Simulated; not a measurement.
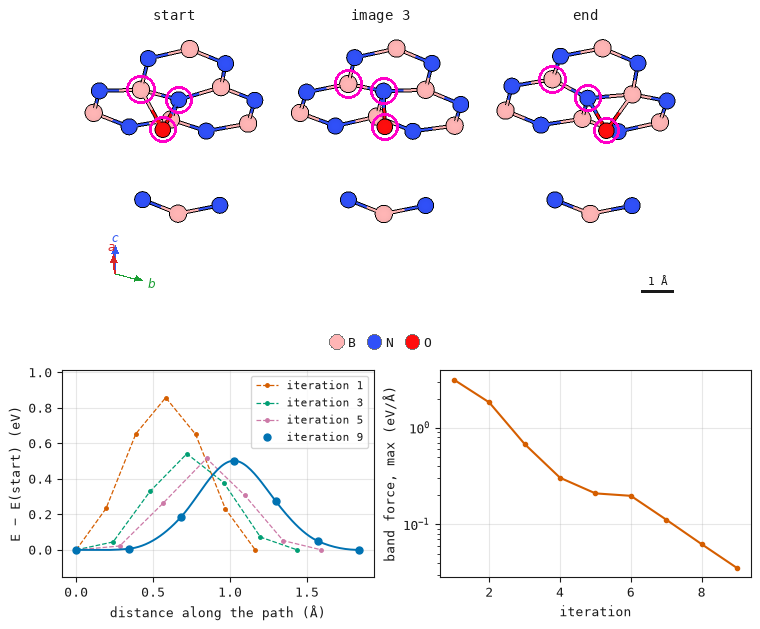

A search for the minimum-energy path of a defect cell of composition B14N14O (29 atoms in the cell) by the nudged elastic band. Images are numbered from 0 (start) to 6 (end). The plot follows the band through its iterations. Style: ball-and-stick. Shown: the atoms within 3.5 Å of the middle of the path, from a free direction. The atoms that move most are ringed. Bonds to atoms that aren't drawn are left out.

The calculation used an electronic-structure code, DFT PBE, scalar-relativistic, plane waves, PAW. Run with plane-wave cutoff 420 eV; k-point mesh 2 × 2 × 2; Gaussian smearing 0.02 eV; 5 movable images; climbing image.

### Did the band converge, and can the barrier be trusted?

The run is converged, with reservations. The band converged in 9 iterations. The largest component of the band force went from 3.1 to 0.035 eV/Å. The climbing image converged on the top of the path. Its curvatures weren't checked. The first iteration put the highest image at 0.86 eV. The two ends have the same energy, and the highest point, image 3, lies 0.50 eV above the start.

Limits of the set-up: the periodic images lie only 6.6 Å apart, so the values are limited by the cell's size.

The run took 72 s on 4 threads of AMD EPYC 9R45 96-Core Processor (Zen 5), on a shared host, peak memory 1.8 GiB.
